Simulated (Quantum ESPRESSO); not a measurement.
**Run report: NiPt, projected density-of-states run (part 1 of 3)**

The run: projected density-of-states run of NiPt (R-3m, 2 atoms in the cell). Method and program: Kohn-Sham DFT of a periodic cell, PBEsol, GBRV 1.5 PBEsol, spin-polarised (Quantum ESPRESSO 7.5).

The structure derives from a Materials Project entry.

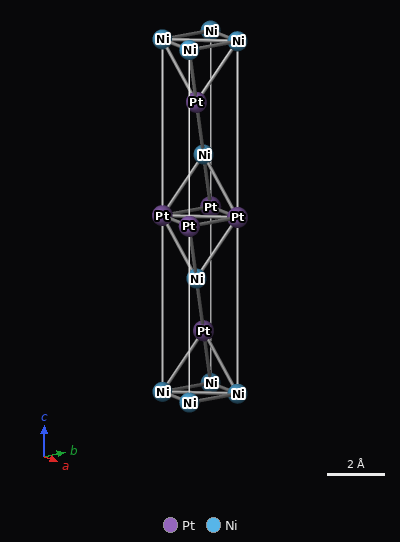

The input geometry (ball-and-stick view of the cell 3 times as large as that of the calculation, set on its symmetry axes, seen slightly off an axis). An atom can appear more than once, as a periodic image. Near neighbours in the periodic cell (some may lie outside the picture): Pt has 6 Ni at 2.63 Å and 6 Pt at 2.71 Å; Ni has 6 Ni at 2.71 Å and 6 Pt at 2.63 Å.

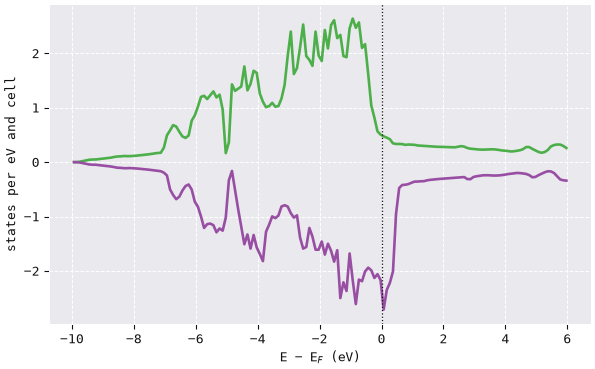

Density of states from the levels on the mesh of the run, whose fine structure reflects that mesh, with energies from the Fermi level of the run (spin down drawn downwards). At the top of the window the curve may fall because the computed bands end.

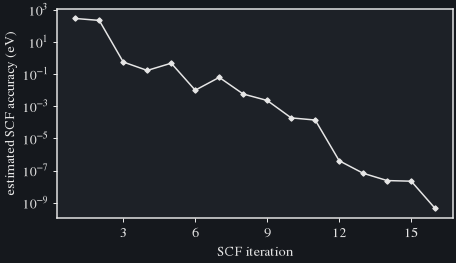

Convergence of the self-consistent field: estimated SCF accuracy against the iteration. The field takes 16 iterations in all.

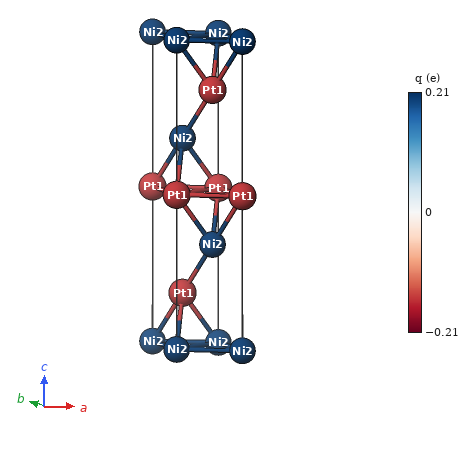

Löwdin charges, as the colour of each atom (ball-and-stick view of the cell 3 times as large as that of the calculation, set on its symmetry axes, seen slightly off an axis; atoms are numbered from 1 in the order of the input). By element: Pt −0.15 and Ni +0.20 e.

The input that produced these results follows, with the program's output.

The input:
```
&CONTROL
  calculation = 'scf'
  prefix = 'pwscf'
  outdir = './tmp'
  pseudo_dir = './pseudo'
  tprnfor = .true.
  tstress = .true.
  disk_io = 'low'
/
&SYSTEM
  ibrav = 0
  celldm(1) = 8
  nat = 2
  ntyp = 2
  ecutwfc = 45
  ecutrho = 360
  nbnd = 28
  occupations = 'smearing'
  smearing = 'fd'
  degauss = 0.00367493
  nspin = 2
  starting_magnetization(1) = 0
  starting_magnetization(2) = 0.0556
/
&ELECTRONS
  conv_thr = 4d-10
  electron_maxstep = 120
  mixing_beta = 0.3
/
ATOMIC_SPECIES
Pt   195.0840 pt_pbesol_v1.4.uspp.F.UPF
Ni    58.6934 ni_pbesol_v1.4.uspp.F.UPF
CELL_PARAMETERS alat
  0.3197416230591   0.1846029121479   0.9991089140730
 -0.3197416230591   0.1846029121479   0.9991089140730
  0.0000000000000  -0.3692058242958   0.9991089140730
ATOMIC_POSITIONS crystal
Pt     0.5000000000    0.5000000000    0.5000000000
Ni     0.0000000000    0.0000000000    0.0000000000
K_POINTS automatic
6 6 6 0 0 0
```

File nscf.in:
```
&CONTROL
  calculation = 'nscf'
  prefix = 'pwscf'
  outdir = './tmp'
  pseudo_dir = './pseudo'
  disk_io = 'low'
/
&SYSTEM
  ibrav = 0
  celldm(1) = 8
  nat = 2
  ntyp = 2
  ecutwfc = 45
  ecutrho = 360
  nbnd = 28
  occupations = 'tetrahedra_opt'
  nspin = 2
  starting_magnetization(1) = 0
  starting_magnetization(2) = 0.0556
/
&ELECTRONS
  conv_thr = 1d-08
  electron_maxstep = 120
  mixing_beta = 0.3
  startingwfc = 'random'
/
ATOMIC_SPECIES
Pt   195.0840 pt_pbesol_v1.4.uspp.F.UPF
Ni    58.6934 ni_pbesol_v1.4.uspp.F.UPF
CELL_PARAMETERS alat
  0.3197416230591   0.1846029121479   0.9991089140730
 -0.3197416230591   0.1846029121479   0.9991089140730
  0.0000000000000  -0.3692058242958   0.9991089140730
ATOMIC_POSITIONS crystal
Pt     0.5000000000    0.5000000000    0.5000000000
Ni     0.0000000000    0.0000000000    0.0000000000
K_POINTS automatic
9 9 9 0 0 0
```

File projwfc.in:
```
&PROJWFC
  prefix = 'pwscf'
  outdir = './tmp'
  filpdos = 'p'
  Emin = 5
  Emax = 30
  DeltaE = 0.05
/
```

Command:
```bash
OMP_NUM_THREADS=1 mpirun -n 2 pw.x -nk 2 -in pw.in > pw.out
OMP_NUM_THREADS=1 mpirun -n 2 pw.x -nk 2 -in nscf.in > nscf.out
OMP_NUM_THREADS=1 mpirun -n 1 projwfc.x -in projwfc.in > projwfc.out
```

Log:
```
This program is part of the open-source Quantum ESPRESSO suite
     for quantum simulation of materials; please cite
         "P. Giannozzi et al., J. Phys.:Condens. Matter 21 395502 (2009);
         "P. Giannozzi et al., J. Phys.:Condens. Matter 29 465901 (2017);
         "P. Giannozzi et al., J. Chem. Phys. 152 154105 (2020);
          URL
     in publications or presentations arising from this work. More details at

     Message from routine setup:
     using ibrav=0 with symmetry is DISCOURAGED, use correct ibrav instead

     K-points division:     npool     =       2
     Subspace diagonalization in iterative solution of the eigenvalue problem:
     a serial algorithm will be used

     G-vector sticks info
     --------------------
     sticks:   dense  smooth     PW     G-vecs:    dense   smooth      PW
     Sum        1187     589    203                20905     7337    1497

     Using Slab Decomposition

     bravais-lattice index     =            0
     lattice parameter (alat)  =       8.0000  a.u.
     unit-cell volume          =     181.1639 (a.u.)^3
     number of atoms/cell      =            2
     number of atomic types    =            2
     number of electrons       =        34.00
     number of Kohn-Sham states=           28
     kinetic-energy cutoff     =      45.0000  Ry
     charge density cutoff     =     360.0000  Ry
     scf convergence threshold =      4.0E-10
     mixing beta               =       0.3000
     number of iterations used =            8  plain     mixing
     Exchange-correlation= SLA  PW   PSX  PSC
                           (   1   4  10   8   0   0   0)

     celldm(1)=   8.000000  celldm(2)=   0.000000  celldm(3)=   0.000000
     celldm(4)=   0.000000  celldm(5)=   0.000000  celldm(6)=   0.000000

     crystal axes: (cart. coord. in units of alat)
               a(1) = (   0.319742   0.184603   0.999109 )
               a(2) = (  -0.319742   0.184603   0.999109 )
               a(3) = (   0.000000  -0.369206   0.999109 )

     reciprocal axes: (cart. coord. in units 2 pi/alat)
               b(1) = (  1.563763  0.902839  0.333631 )
               b(2) = ( -1.563763  0.902839  0.333631 )
               b(3) = (  0.000000 -1.805678  0.333631 )

     PseudoPot. # 1 for Pt read from file:
     pt_pbesol_v1.4.uspp.F.UPF
     Pseudo is Ultrasoft + core correction, Zval = 16.0
     Generated by new atomic code, or converted to UPF format
     Using radial grid of  985 points,  6 beta functions with:
                l(1) =   0
                l(2) =   0
                l(3) =   1
                l(4) =   1
                l(5) =   2
                l(6) =   2
     Q(r) pseudized with  8 coefficients,  rinner =    1.300   1.300   1.300
                                                       1.300   1.300

     PseudoPot. # 2 for Ni read from file:
     ni_pbesol_v1.4.uspp.F.UPF
     Pseudo is Ultrasoft + core correction, Zval = 18.0
     Generated by new atomic code, or converted to UPF format
     Using radial grid of  865 points,  6 beta functions with:
                l(1) =   0
                l(2) =   0
                l(3) =   1
                l(4) =   1
                l(5) =   2
                l(6) =   2
     Q(r) pseudized with 10 coefficients,  rinner =    0.980   0.980   0.980
                                                       0.980   0.980

     atomic species   valence    mass     pseudopotential
     Pt               16.00   195.08400     Pt( 1.00)
     Ni               18.00    58.69340     Ni( 1.00)

     Starting magnetic structure
     atomic species   magnetization
     Pt              0.000
     Ni              0.056

     12 Sym. Ops., with inversion, found

   Cartesian axes

     site n.     atom                  positions (alat units)
         1        Pt     tau(   1) = (   0.0000000   0.0000000   1.4986634  )
         2        Ni     tau(   2) = (   0.0000000   0.0000000   0.0000000  )

     number of k points=    32  Fermi-Dirac smearing, width (Ry)=  0.0037
                       cart. coord. in units 2pi/alat
        k(    1) = (   0.0000000   0.0000000   0.0000000), wk =   0.0046296
        k(    2) = (   0.0000000  -0.3009463   0.0556051), wk =   0.0277778
        k(    3) = (   0.0000000  -0.6018925   0.1112102), wk =   0.0277778
        k(    4) = (   0.0000000   0.9028388  -0.1668153), wk =   0.0138889
        k(    5) = (  -0.2606271  -0.1504731   0.1112102), wk =   0.0277778
        k(    6) = (  -0.2606271  -0.4514194   0.1668153), wk =   0.0555556
        k(    7) = (  -0.2606271   1.0533119  -0.1112102), wk =   0.0555556
        k(    8) = (  -0.2606271   0.7523656  -0.0556051), wk =   0.0555556
        k(    9) = (  -0.2606271   0.4514194   0.0000000), wk =   0.0277778
        k(   10) = (  -0.5212542  -0.3009463   0.2224204), wk =   0.0277778
        k(   11) = (  -0.5212542   1.2037850  -0.0556051), wk =   0.0555556
        k(   12) = (  -0.5212542   0.9028388  -0.0000000), wk =   0.0277778
        k(   13) = (   0.7818813   0.4514194  -0.3336306), wk =   0.0138889
        k(   14) = (   0.0000000   0.0000000   0.1668153), wk =   0.0092593
        k(   15) = (   0.0000000  -0.3009463   0.2224204), wk =   0.0277778
        k(   16) = (   0.0000000   1.2037850  -0.0556051), wk =   0.0277778
        k(   17) = (   0.0000000   0.9028388  -0.0000000), wk =   0.0277778
        k(   18) = (   0.0000000   0.6018925   0.0556051), wk =   0.0277778
        k(   19) = (  -0.2606271  -0.1504731   0.2780255), wk =   0.0277778
        k(   20) = (  -0.2606271   1.3542582   0.0000000), wk =   0.0555556
        k(   21) = (  -0.2606271   1.0533119   0.0556051), wk =   0.0555556
        k(   22) = (  -0.2606271   0.7523656   0.1112102), wk =   0.0555556
        k(   23) = (   1.0425084   0.6018925  -0.2780255), wk =   0.0277778
        k(   24) = (   1.0425084   0.3009463  -0.2224204), wk =   0.0555556
        k(   25) = (   1.0425084  -0.0000000  -0.1668153), wk =   0.0277778
        k(   26) = (   0.7818813   0.4514194  -0.1668153), wk =   0.0277778
        k(   27) = (   0.0000000   0.0000000   0.3336306), wk =   0.0092593
        k(   28) = (   0.0000000   1.5047313   0.0556051), wk =   0.0277778
        k(   29) = (   0.0000000   1.2037850   0.1112102), wk =   0.0277778
        k(   30) = (   1.3031355   0.7523656  -0.2224204), wk =   0.0277778
        k(   31) = (   1.3031355   0.4514194  -0.1668153), wk =   0.0277778
        k(   32) = (   0.0000000   0.0000000  -0.5004459), wk =   0.0046296

     Dense  grid:    20905 G-vectors     FFT dimensions: (  54,  54,  54)

     Smooth grid:     7337 G-vectors     FFT dimensions: (  40,  40,  40)

     Check: negative core charge=   -0.000004
     Generating pointlists ...
     new r_m :   0.2562 (alat units)  2.0499 (a.u.) for type    1
     new r_m :   0.2562 (alat units)  2.0499 (a.u.) for type    2

     Initial potential from superposition of free atoms

     starting charge      31.5000, renormalised to      34.0000

     negative rho (up, down):  9.839E-02 9.839E-02
     Starting wfcs are   25 randomized atomic wfcs +    3 random wfcs

     Self-consistent Calculation

     iteration #  1     ecut=    45.00 Ry     beta= 0.30
     Davidson diagonalization with overlap
     ethr =  1.00E-02,  avg # of iterations =  5.4

     negative rho (up, down):  9.240E-02 9.233E-02

     total energy              =    -548.57174069 Ry
     estimated scf accuracy    <      21.18292790 Ry

     total magnetization       =     0.47 Bohr mag/cell
     absolute magnetization    =     0.52 Bohr mag/cell

     iteration #  2     ecut=    45.00 Ry     beta= 0.30
     Davidson diagonalization with overlap
     ethr =  1.00E-02,  avg # of iterations =  3.0

     negative rho (up, down):  8.924E-02 8.919E-02

     total energy              =    -551.97983130 Ry
     estimated scf accuracy    <      16.11389471 Ry

     total magnetization       =     0.02 Bohr mag/cell
     absolute magnetization    =     0.05 Bohr mag/cell

     iteration #  3     ecut=    45.00 Ry     beta= 0.30
     Davidson diagonalization with overlap
     ethr =  1.00E-02,  avg # of iterations =  2.0

     negative rho (up, down):  8.863E-02 8.829E-02

     total energy              =    -553.64534616 Ry
     estimated scf accuracy    <       0.04168288 Ry

     total magnetization       =     0.90 Bohr mag/cell
     absolute magnetization    =     0.96 Bohr mag/cell

     iteration #  4     ecut=    45.00 Ry     beta= 0.30
     Davidson diagonalization with overlap
     ethr =  1.23E-04,  avg # of iterations =  3.8

     negative rho (up, down):  8.781E-02 8.693E-02

     total energy              =    -553.64917962 Ry
     estimated scf accuracy    <       0.01233917 Ry

     total magnetization       =     0.84 Bohr mag/cell
     absolute magnetization    =     0.90 Bohr mag/cell

     iteration #  5     ecut=    45.00 Ry     beta= 0.30
     Davidson diagonalization with overlap
     ethr =  3.63E-05,  avg # of iterations =  2.5

     negative rho (up, down):  8.752E-02 8.643E-02

     total energy              =    -553.65017192 Ry
     estimated scf accuracy    <       0.03563035 Ry

     total magnetization       =     0.99 Bohr mag/cell
     absolute magnetization    =     1.07 Bohr mag/cell

     iteration #  6     ecut=    45.00 Ry     beta= 0.30
     Davidson diagonalization with overlap
     ethr =  3.63E-05,  avg # of iterations =  1.0

     negative rho (up, down):  8.731E-02 8.586E-02

     total energy              =    -553.65268242 Ry
     estimated scf accuracy    <       0.00075939 Ry

     total magnetization       =     0.95 Bohr mag/cell
     absolute magnetization    =     1.04 Bohr mag/cell

     iteration #  7     ecut=    45.00 Ry     beta= 0.30
     Davidson diagonalization with overlap
     ethr =  2.23E-06,  avg # of iterations =  4.4

     negative rho (up, down):  8.735E-02 8.567E-02

     total energy              =    -553.65250128 Ry
     estimated scf accuracy    <       0.00465523 Ry

     total magnetization       =     1.00 Bohr mag/cell
     absolute magnetization    =     1.10 Bohr mag/cell

     iteration #  8     ecut=    45.00 Ry     beta= 0.30
     Davidson diagonalization with overlap
     ethr =  2.23E-06,  avg # of iterations =  1.5

     negative rho (up, down):  8.738E-02 8.565E-02

     total energy              =    -553.65269947 Ry
     estimated scf accuracy    <       0.00042677 Ry

     total magnetization       =     1.00 Bohr mag/cell
     absolute magnetization    =     1.11 Bohr mag/cell

     iteration #  9     ecut=    45.00 Ry     beta= 0.30
     Davidson diagonalization with overlap
     ethr =  1.26E-06,  avg # of iterations =  1.0

     negative rho (up, down):  8.747E-02 8.566E-02

     total energy              =    -553.65269689 Ry
     estimated scf accuracy    <       0.00017251 Ry

     total magnetization       =     1.00 Bohr mag/cell
     absolute magnetization    =     1.12 Bohr mag/cell

     iteration # 10     ecut=    45.00 Ry     beta= 0.30
     Davidson diagonalization with overlap
     ethr =  5.07E-07,  avg # of iterations =  1.0

     negative rho (up, down):  8.747E-02 8.566E-02

     total energy              =    -553.65271173 Ry
     estimated scf accuracy    <       0.00001398 Ry

     total magnetization       =     1.01 Bohr mag/cell
     absolute magnetization    =     1.13 Bohr mag/cell

     iteration # 11     ecut=    45.00 Ry     beta= 0.30
     Davidson diagonalization with overlap
     ethr =  4.11E-08,  avg # of iterations =  1.0

     negative rho (up, down):  8.747E-02 8.567E-02

     total energy              =    -553.65271062 Ry
     estimated scf accuracy    <       0.00001033 Ry

     total magnetization       =     1.01 Bohr mag/cell
     absolute magnetization    =     1.14 Bohr mag/cell

     iteration # 12     ecut=    45.00 Ry     beta= 0.30
     Davidson diagonalization with overlap
     ethr =  3.04E-08,  avg # of iterations =  1.0

     negative rho (up, down):  8.747E-02 8.566E-02

     total energy              =    -553.65271147 Ry
     estimated scf accuracy    <       0.00000003 Ry

     total magnetization       =     1.01 Bohr mag/cell
     absolute magnetization    =     1.14 Bohr mag/cell

     iteration # 13     ecut=    45.00 Ry     beta= 0.30
     Davidson diagonalization with overlap
     ethr =  8.13E-11,  avg # of iterations =  2.5

     negative rho (up, down):  8.747E-02 8.566E-02

     total energy              =    -553.65271149 Ry
     estimated scf accuracy    <          5.0E-09 Ry

     total magnetization       =     1.01 Bohr mag/cell
     absolute magnetization    =     1.14 Bohr mag/cell

     iteration # 14     ecut=    45.00 Ry     beta= 0.30
     Davidson diagonalization with overlap
     ethr =  1.48E-11,  avg # of iterations =  1.7

     negative rho (up, down):  8.747E-02 8.566E-02

     total energy              =    -553.65271150 Ry
     estimated scf accuracy    <          1.8E-09 Ry

     total magnetization       =     1.01 Bohr mag/cell
     absolute magnetization    =     1.14 Bohr mag/cell

     iteration # 15     ecut=    45.00 Ry     beta= 0.30
     Davidson diagonalization with overlap
     ethr =  5.21E-12,  avg # of iterations =  2.0

     negative rho (up, down):  8.747E-02 8.566E-02

     total energy              =    -553.65271150 Ry
     estimated scf accuracy    <          1.6E-09 Ry

     total magnetization       =     1.01 Bohr mag/cell
     absolute magnetization    =     1.14 Bohr mag/cell

     iteration # 16     ecut=    45.00 Ry     beta= 0.30
     Davidson diagonalization with overlap
     ethr =  4.76E-12,  avg # of iterations =  1.1

     negative rho (up, down):  8.747E-02 8.566E-02

     Magnetic moment per site  (integrated on atomic sphere of radius R)
     atom   1 (R=0.256)  charge= 13.6067  magn=  0.2137
     atom   2 (R=0.256)  charge= 16.8940  magn=  0.8463

     End of self-consistent calculation

 ------ SPIN UP ------------

          k = 0.0000 0.0000 0.0000 (   935 PWs)   bands (ev):

   -83.6973 -44.3066 -44.1553 -44.1553 -33.3266 -33.1438 -33.1438   9.8595
    13.2399  15.7544  15.7544  16.9325  16.9325  17.1999  18.2332  18.2332
    19.3017  19.3017  19.5999  25.8988  34.9438  38.0981  38.7981  38.7981
    42.3847  42.3847  44.0960  44.5201

          k = 0.0000-0.3009 0.0556 (   927 PWs)   bands (ev):

   -83.6956 -44.3043 -44.1712 -44.1594 -33.3123 -33.2621 -33.1726  10.8616
    13.8667  15.3196  16.1738  16.4447  17.1062  17.3298  17.5066  18.0301
    18.3515  19.0468  22.4246  26.2566  33.9391  36.5637  37.7390  37.7922
    38.9009  41.0491  43.0951  46.0294

          k = 0.0000-0.6019 0.1112 (   916 PWs)   bands (ev):

   -83.6923 -44.2999 -44.2029 -44.1674 -33.4941 -33.2835 -33.2300  12.7448
    14.2897  14.9604  16.1066  16.7580  17.2047  17.2282  17.9309  18.6278
    18.6524  19.0006  24.4894  27.3805  29.0810  32.8729  36.0254  36.2637
    37.5309  39.7493  40.7983  46.3941

          k = 0.0000 0.9028-0.1668 (   902 PWs)   bands (ev):

   -83.6906 -44.2976 -44.2187 -44.1714 -33.6078 -33.2690 -33.2585  12.8684
    14.1806  16.0571  16.0660  16.5221  17.2465  17.4468  17.8344  18.7521
    19.9780  21.0629  23.1005  26.4888  28.5679  31.9119  35.0180  35.3645
    35.7063  36.4171  41.5616  46.7205

          k =-0.2606-0.1505 0.1112 (   928 PWs)   bands (ev):

   -83.6956 -44.3043 -44.1712 -44.1594 -33.3125 -33.2621 -33.1726  10.9290
    13.8461  15.3611  16.1152  16.4305  17.0684  17.2924  17.4290  18.1976
    18.2094  19.2962  21.8222  26.8610  34.6277  36.0925  36.7714  38.0242
    38.6734  42.2939  42.8302  45.4980

          k =-0.2606-0.4514 0.1668 (   928 PWs)   bands (ev):

   -83.6931 -44.3010 -44.1921 -44.1684 -33.4146 -33.2907 -33.2380  12.6511
    14.6387  14.7401  15.2619  16.6271  16.9405  17.6611  17.9457  18.0417
    18.8355  19.0355  23.1129  28.8537  30.7824  32.5146  34.2973  36.6119
    40.3972  41.4450  41.9721  45.4601

          k =-0.2606 1.0533-0.1112 (   917 PWs)   bands (ev):
```

Timing: the Quantum ESPRESSO run behind this (2 atoms in its input) took 2.1 min on 2 MPI ranks of Arm Neoverse V1. The host was shared, so the time is rough.
